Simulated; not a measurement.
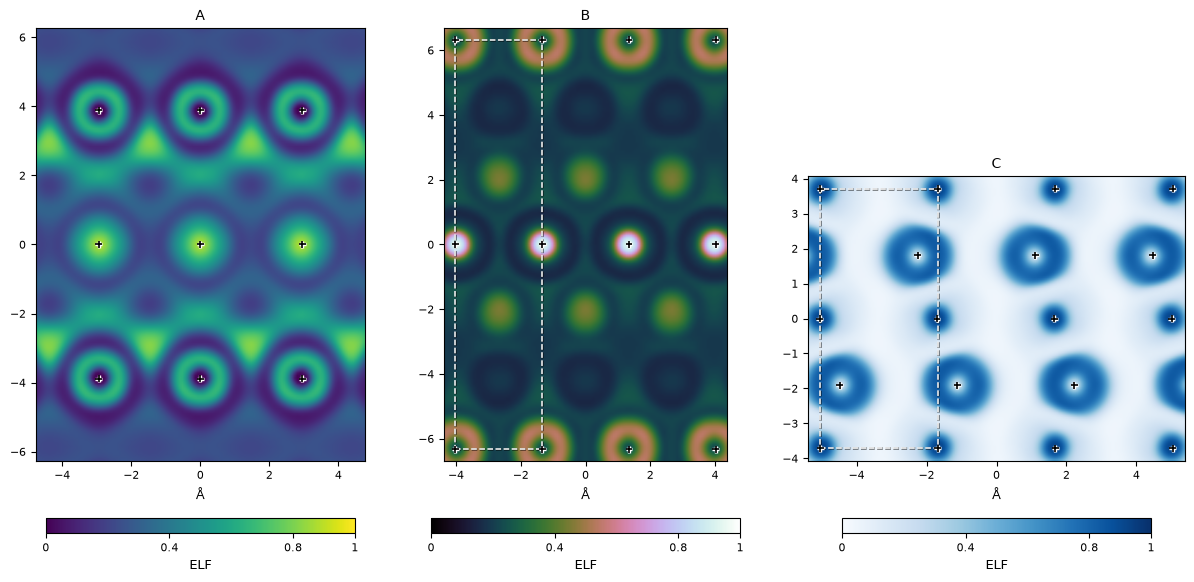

The ELF of 3 systems, each on a plane through atoms (crosses mark nuclei in the plane).

Method: Kohn-Sham DFT of a periodic cell, PBEsol, built-in PAW.

System 1: CuO, the (101) plane of the conventional cell. Space group Cc; not relaxed (largest force 0.8 eV/Å); computed pressure about 4 GPa in this cell.

```yaml
crystal:
  lattice:
    - [4.59551, 0.00000, 0.00000]
    - [0.00000, 3.35826, 0.00000]
    - [-0.84334, 0.00000, 5.05944]
  atoms:
    - { symbol: Cu, position: [0.25000, 0.75320, 0.50000] }
    - { symbol: Cu, position: [0.75000, 0.25320, 0.50000] }
    - { symbol: Cu, position: [0.25000, 0.24680, 0.00000] }
    - { symbol: Cu, position: [0.75000, 0.74680, 0.00000] }
    - { symbol: O, position: [0.48850, 0.08290, 0.75370] }
    - { symbol: O, position: [0.98850, 0.58290, 0.75370] }
    - { symbol: O, position: [0.48850, 0.91710, 0.25370] }
    - { symbol: O, position: [0.98850, 0.41710, 0.25370] }
```

System 2: Ti2Ag, the (010) plane of the conventional cell. Space group I4/mmm; a cell that goes back to a database of computed crystals (as listed there, or changed since), not necessarily the ambient phase; computed pressure about −3 GPa in this cell.

```
Ag Ti
1.0
     2.94533    0.00000    0.00000
     0.00000    2.94533    0.00000
     0.00000    0.00000   11.82392
Ag Ti
2 4
Cartesian
  0.0000 0.0000 0.0000
  1.4727 1.4727 5.9120
  1.4727 1.4727 2.0279
  0.0000 0.0000 7.9399
  0.0000 0.0000 3.8840
  1.4727 1.4727 9.7960
```

System 3: CuPd, the (100) plane of the conventional cell. Space group R-3m; a cell that goes back to a database of computed crystals (as listed there, or changed since), not necessarily the ambient phase.

```
CELL_PARAMETERS angstrom
2.68206 0.00000 0.00000
-1.34103 2.32273 0.00000
0.00000 0.00000 12.65686
ATOMIC_POSITIONS crystal
Pd 0.33333 0.66667 0.16667
Pd 0.00000 0.00000 0.50000
Pd 0.66667 0.33333 0.83333
Cu 0.00000 0.00000 0.00000
Cu 0.66667 0.33333 0.33333
Cu 0.33333 0.66667 0.66667
```

### Match each panel to its system.

Panel A is system 2, Ti2Ag: the plane holds Ag and Ti. Ag–Ag (2.95 Å): the ELF is about 0.20 at the midpoint (no shared electron pair shows on this line). Panel B is system 3, CuPd: the plane holds Pd and Cu. Pd–Pd (2.68 Å): the ELF is about 0.20 at the midpoint; no localised pair shows between them. Panel C is system 1, CuO: the plane holds Cu and O. Cu–O (1.89 Å): the ELF peaks at about 0.80 in the valence shell of O, 0.6 Å from its nucleus, and is about 0.25 at the midpoint; no localised pair shows between them.

Wall times: PBEsol single point (2 runs, 2 to 3 atoms), 3.1 to 13 s each on 1 to 2 threads; PBEsol band structure (4 atoms), 16 s on 2 threads. They ran on various Arm Neoverse and Intel Xeon processors. Launch command of the longest: `dft run input.yaml --threads 2 --pin off --max-ram 5632MiB --backend cpu --events-out ev --progress --plain --runs-dir out`. This isn't a like-for-like benchmark. The hosts were shared with other jobs. The program was a development build.
